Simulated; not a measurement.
MnAl: several calculations on one system

**1. Relaxation**

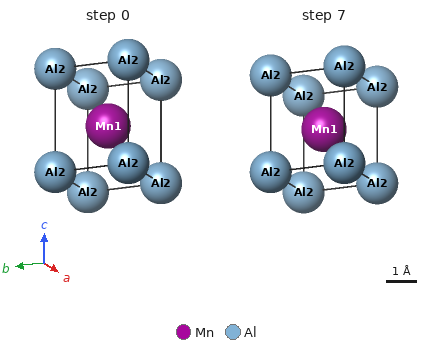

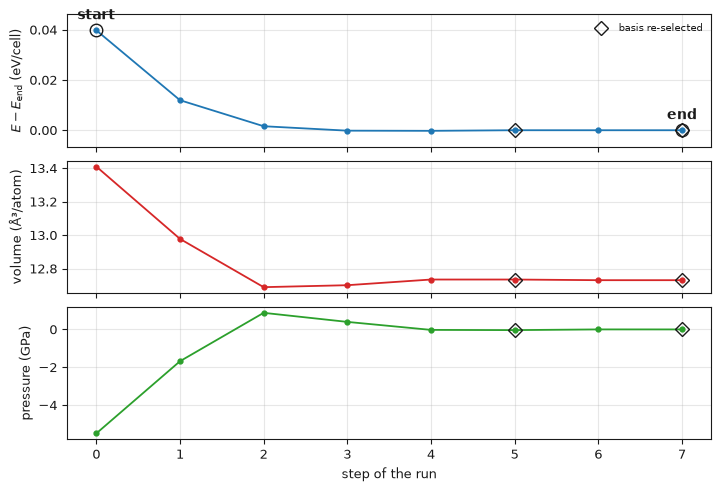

First and last geometry of a relaxation of solid MnAl (set up in P4/mmm), with the history of the run. A spheres-only model of the cell of the calculation, seen from a free direction.

Theory: DFT PBEsol, scalar-relativistic, plane waves, PAW.

Input file:
```yaml
crystal:
  lattice:
    - [2.7137062549, 0.0, 0.0]
    - [0.0, 2.7137062549, 0.0]
    - [0.0, 0.0, 3.64199868]
  atoms:
    - { symbol: Mn, position: [0.5, 0.5, 0.5], spin: 2.64 }
    - { symbol: Al, position: [0.0, 0.0, 0.0] }
basis:
  ecutwfc: 420
kpoints:
  mp_grid: { grid: [16, 16, 12] }
hamiltonian:
  xc: pbesol
scf:
  occupations: { method: gaussian, width: 0.1 }
output:
  forces: true
  stress: true
  eigenvalues: true
  populations: true
magnetization:
  spin_polarized: true
relax:
  adjacent_minimum: "off"
  f_tol: 0.005
  max_steps: 80
  cell: { stress_tol: 0.05 }
```

What do the curves and the structures tell?

It converged. After 5 accepted moves (7 points after the start) the energy has fallen by 39.8 meV per cell of the calculation. All forces vanish by symmetry, so only the cell relaxes. The pressure goes from −5.50 to 0.00 GPa. The SCF was repeated twice at an unchanged geometry on a basis and grid sized afresh for the cell, which shifted the energy by 0.2 meV per cell of the calculation at most. The atoms keep their places relative to the cell (all moves are under 0.005 Å). The drawn cell changes as follows: a = b 2.714 → 2.733 Å (+0.7 %), c 3.642 → 3.409 Å (−6.4 %); the volume changes by −5.1 %. Some distances before and after: Mn1–Al2 2.645 → 2.577 Å, Al2–Al2 2.714 → 2.733 Å, Mn1–Mn1 2.714 → 2.733 Å. The space group stays P4/mmm (No. 123). The run took about 110 core-seconds on a shared host.

```json
{"step": "0", "E − E(0), meV/atom": "0.00", "pressure, GPa": "-5.50", "volume, Å³/atom": "13.410", "note": ""}
{"step": "1", "E − E(0), meV/atom": "-13.92", "pressure, GPa": "-1.68", "volume, Å³/atom": "12.978", "note": ""}
{"step": "2", "E − E(0), meV/atom": "-19.10", "pressure, GPa": "0.88", "volume, Å³/atom": "12.690", "note": ""}
{"step": "3", "E − E(0), meV/atom": "-19.98", "pressure, GPa": "0.40", "volume, Å³/atom": "12.701", "note": ""}
{"step": "4", "E − E(0), meV/atom": "-20.02", "pressure, GPa": "-0.02", "volume, Å³/atom": "12.735", "note": ""}
{"step": "5", "E − E(0), meV/atom": "-19.90", "pressure, GPa": "-0.04", "volume, Å³/atom": "12.735", "note": "same geometry, new basis"}
{"step": "6", "E − E(0), meV/atom": "-19.90", "pressure, GPa": "0.00", "volume, Å³/atom": "12.731", "note": ""}
{"step": "7", "E − E(0), meV/atom": "-19.90", "pressure, GPa": "0.00", "volume, Å³/atom": "12.731", "note": "same geometry, new basis"}
```

**2. Relaxation**

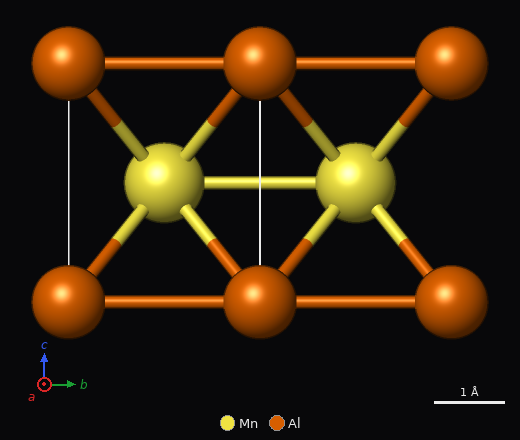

This is the input geometry for a relaxation of a crystal of MnAl (set up in Pmmm). Style: ball-and-stick. Shown: the cell of the calculation, repeated 1 × 2 × 1 with one cell outlined, along the a axis.

Case: uniaxial strain along a of -1.0 %; b, c and atoms relaxed.

Level of theory: DFT PBEsol, scalar-relativistic, plane waves, PAW.

Input
```yaml
crystal:
  lattice:
    - [2.7058000548, 0.0, 0.0]
    - [0.0, 2.7399641969, 0.0]
    - [0.0, 0.0, 3.4171335961]
  atoms:
    - { symbol: Mn, position: [0.5, 0.5, 0.5], spin: 2.43 }
    - { symbol: Al, position: [0.0, 0.0, 0.0] }
basis:
  ecutwfc: 420
kpoints:
  mp_grid: { grid: [16, 16, 12] }
hamiltonian:
  xc: pbesol
scf:
  occupations: { method: gaussian, width: 0.1 }
output:
  forces: true
  stress: true
  eigenvalues: true
  populations: true
magnetization:
  spin_polarized: true
relax:
  adjacent_minimum: "off"
  f_tol: 0.008
  max_steps: 40
  cell: { stress_tol: 0.05, fix: [a, angles] }
```

**Predict the outcome.**

The energy falls by 0.4 meV per cell of the calculation in 3 accepted moves (4 points after the start). All forces vanish by symmetry, so only the cell relaxes. The pressure goes from 0.90 to 0.79 GPa. At 1 point the geometry stayed and the basis and grid were re-selected for the new cell (energy shift of less than 0.05 meV per cell of the calculation at most each time). No atom moves by more than 0.005 Å relative to the cell. Cell: a unchanged at 2.706 Å, b 2.740 → 2.729 Å (−0.4 %), c 3.417 → 3.436 Å (+0.5 %). Volume +0.2 %. Some distances before and after: Al2–Al2 2.740 → 2.729 Å, Mn1–Mn1 2.740 → 2.729 Å. The run took about 110 core-seconds on a shared host.

Step by step:

| step | E − E(0), meV/atom | pressure, GPa | volume, Å³/atom | note |
| --- | --- | --- | --- | --- |
| 0 | 0.00 | 0.90 | 12.667 |  |
| 1 | -0.14 | 0.99 | 12.664 |  |
| 2 | -0.18 | 0.71 | 12.694 |  |
| 3 | -0.18 | 0.79 | 12.686 |  |
| 4 | -0.19 | 0.79 | 12.686 | same geometry, new basis |

**3. Series**

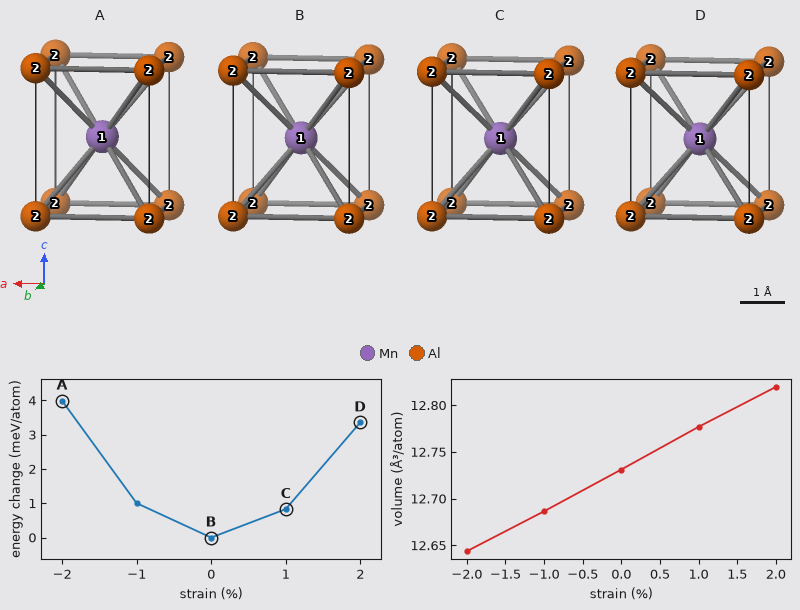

Members of a series of calculations on a crystal of MnAl (set up in P4/mmm), marked on the first curve. Style: ball-and-stick. Shown: the cell of the calculation, from a free direction.

All numbers below come from DFT PBEsol, scalar-relativistic, plane waves, PAW. Settings: plane-wave cutoff 420 eV; k-point mesh 16 × 16 × 12; occupations gaussian; smearing width 0.1 eV; collinear spin.

Q: Describe the series.

A: Uniaxial strain along a; b, c and atoms relaxed. A (strain −2.0 %): energy change 4.0 meV/atom, volume 12.64 Å³ per atom. B (strain 0.0 %): energy change 0.0 meV/atom, volume 12.73 Å³ per atom. C (strain 1.0 %): energy change 0.8 meV/atom, volume 12.78 Å³ per atom. D (strain 2.0 %): energy change 3.4 meV/atom, volume 12.82 Å³ per atom. The rest compares A with D. The volume changes by +1.4 %, with a 2.678 → 2.788 Å (+4.1 %), b 2.725 → 2.739 Å (+0.5 %), c 3.465 → 3.358 Å (−3.1 %). Some distances before and after: Al–Al 2.678 → 2.788 Å, Mn–Mn 2.678 → 2.788 Å, Mn–Mn 2.725 → 2.739 Å.
